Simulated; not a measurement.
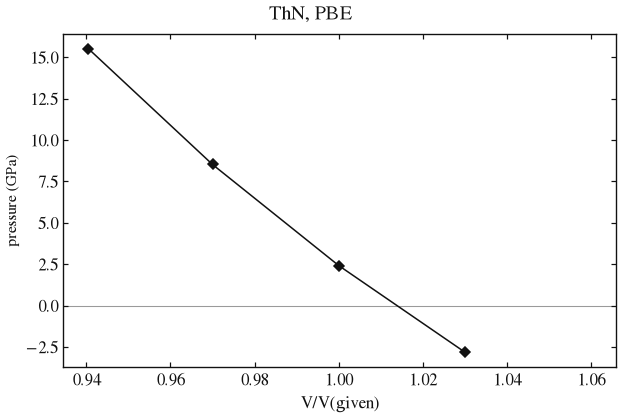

The picture above shows the pressure against V/V(given) for ThN, space group Fm-3m (No. 225).

Cell as given: a = 3.642 Å, b = 3.642 Å, c = 3.642 Å, α = 60.00°, β = 60.00°, γ = 60.00°; 2 atoms.

How it was computed, with an electronic-structure code: periodic Kohn-Sham DFT of a crystal at fixed atoms, scaled to the stated factor times the given cell; pressure positive in compression. Level: PBE, no spin-orbit coupling.

```json
{"setting": "method", "value": "frozen-core PAW"}
{"setting": "relativity", "value": "scalar"}
{"setting": "k mesh", "value": "10×10×10"}
{"setting": "occupations", "value": "Fermi–Dirac"}
{"setting": "smearing width", "value": "0.03 eV"}
{"setting": "wave cutoff", "value": "420 eV"}
{"setting": "PAW set", "value": "soft_2"}
```

V(given) is 17.07 Å³/atom.

The point at V/V(given) 1.060 is left out of the plot. What does the calculation give there?

| V/V(given) | pressure (GPa) |
| --- | --- |
| 1.060 | −7.3 |

Keep in mind: no spin-orbit coupling on heavy atoms.

Cost: 5 timed runs behind this (inputs of 2 atoms) took 4.7 to 17 s of wall time each (median 4.8 s), on one thread (processor not recorded). The program was a development build.
